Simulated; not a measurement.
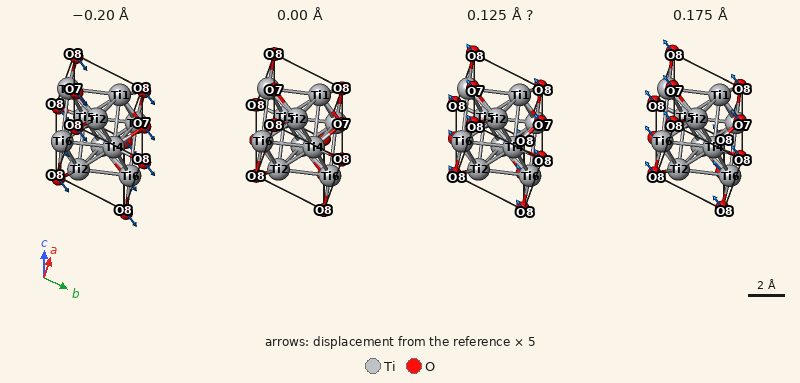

Energy scan for a crystal of Ti$_{3}$O (P6_3/mcm), in which the whole O sublattice is shifted rigidly, towards the nearest copy of atom 1 (Ti) at 2.061 Å, all else fixed. The picture is a ball-and-stick view of the cell of the calculation, seen from a free direction. Blue arrows: displacements from the reference.

Computed with DFT PBEsol, scalar-relativistic, plane waves, PAW. Set-up: plane-wave cutoff 420 eV; k-point mesh 12 × 12 × 8; occupations gaussian; smearing width 0.15 eV; no spin polarisation. Energies (free energies at the smearing named) are counted from the relaxed crystal.

```json
{"displacement (Å)": "−0.200", "E − E(ref) (meV/cell)": "559"}
{"displacement (Å)": "−0.100", "E − E(ref) (meV/cell)": "137"}
{"displacement (Å)": "0.000", "E − E(ref) (meV/cell)": "0"}
{"displacement (Å)": "0.050", "E − E(ref) (meV/cell)": "34"}
{"displacement (Å)": "0.125", "E − E(ref) (meV/cell)": "?"}
{"displacement (Å)": "0.150", "E − E(ref) (meV/cell)": "311"}
{"displacement (Å)": "0.175", "E − E(ref) (meV/cell)": "425"}
```

### Estimate the missing energy from the other rows, and compare with the calculation.

A straight line between the two neighbours gives 242 meV/cell. A cubic through the four nearest rows (0.000, 0.050, 0.150, 0.175) gives, with Lagrange weights, (−0.0714)(0) + (0.2500)(34) + (1.2500)(311) + (−0.4286)(425) = 215 meV/cell. The calculation gives 215 meV/cell, so the cubic is right to the digits shown and the straight line 27 meV/cell too high, as the curve bends upwards here.

The whole profile:

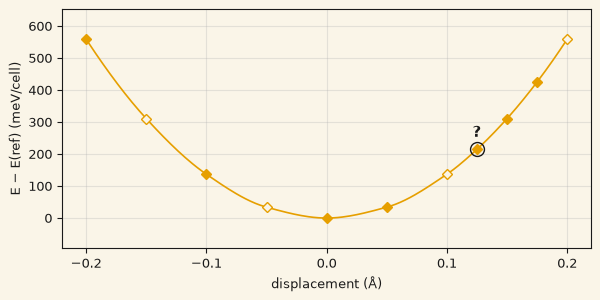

Run times: 7 of the runs behind this (PBEsol single point; inputs of 8 atoms) took 12 to 60 s of wall time each (median 58 s), on 2 threads of AMD EPYC 7R43 (Zen 3). Launch command: `dft run input.yaml --threads 2 --pin off --max-ram 5120MiB --backend cpu --events-out ev --progress --plain --runs-dir out`. The hosts were shared, so the times are rough. The program was a development build.
